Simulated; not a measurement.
Here is a crystal structure:

```
Ti O
1.0
     6.40820    0.00000    0.00000
     0.00000    8.06071    0.00000
     0.00000    0.00000    2.96903
Ti O
6 8
Direct
  0.00000 0.00000 0.00000
  0.25000 0.75000 0.50000
  0.25000 0.25000 0.50000
  0.50000 0.50000 0.00000
  0.75000 0.25000 0.50000
  0.75000 0.75000 0.50000
  0.76278 0.00000 0.50000
  0.50000 0.24112 0.00000
  0.23722 0.00000 0.50000
  0.50000 0.75888 0.00000
  0.26278 0.50000 0.50000
  0.00000 0.74112 0.00000
  0.73722 0.50000 0.50000
  0.00000 0.25888 0.00000
```

### What does this file describe?

The formula is Ti₃O₄. The structure has Cmmm (No. 65) symmetry and a base-centred orthorhombic lattice. With Z = 2, the cell contains 6 Ti, 8 O. Around each Ti lie six O in a distorted octahedral arrangement at 2.02 to 2.19 Å. O takes two kinds of site: 4h with four Ti at 2.02 to 2.12 Å; 4i with five Ti in a square pyramidal arrangement at 2.09 to 2.19 Å. Some metal-metal contacts may not be counted. The bonds build a three-dimensional framework.

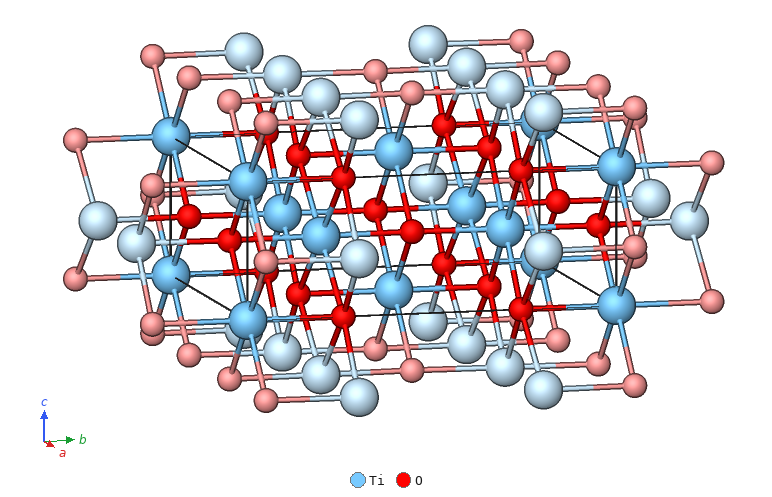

Crystal structure, ball-and-stick style, seen slightly off an axis. The frame is the conventional unit cell; atoms at its boundary are shown with their periodic copies. Atoms of adjacent cells appear where they bond to atoms in the box, in fainter colours.

Origin of the cell: a structure listed in the Materials Project. The cell was then strained or its atoms displaced on purpose. The program was used for an electronic-structure calculation on it.

At this level of theory the run's own cell isn't at rest (stretched, at -17 GPa and forces up to 1.1 eV/Å), so its distances can differ from those at equilibrium, the more so the softer the solid.
